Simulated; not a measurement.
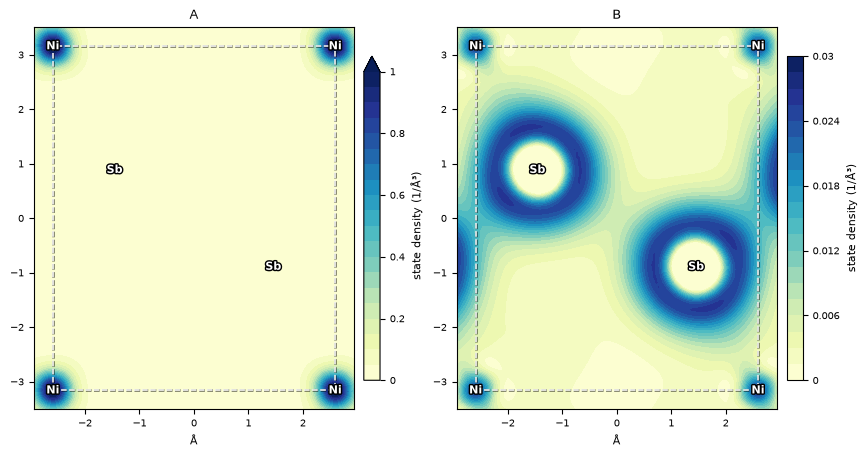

NiSb2: densities of the states in two energy windows, on the (001) plane of the conventional cell.

Space group Pnnm; spin-polarised. Spin-orbit coupling, left out here, splits and shifts the levels of such heavy elements, by tenths of an eV up to several eV.

These are results of an electronic-structure code, DFT PBEsol, scalar-relativistic, plane waves, PAW, not measurements.

The plotted fields are those of the smooth pseudo-waves, so they aren't physical inside the PAW spheres.

Q: Match the panels to the energy ranges (zero at the Fermi level): −12.7 to −7.8 eV and −4.0 to −2.0 eV.

A: Panel A: −4.0 to −2.0 eV, the middle third of the occupied valence band, mainly Ni 3d (70 %) and Sb 5p (25 %).
Panel B: −12.7 to −7.8 eV, a separate group of bands, mainly Sb 5s (75 %) and Sb 5p (15 %).
The characters are Löwdin shares on a minimal set of atomic orbitals.

Time and hardware: of two timed runs behind this (inputs of 6 atoms), the shorter needed 3.8 min of wall time and the longer 6.6 min, on 2 threads of Arm Neoverse N1. The hosts were shared, and the program was a development build.
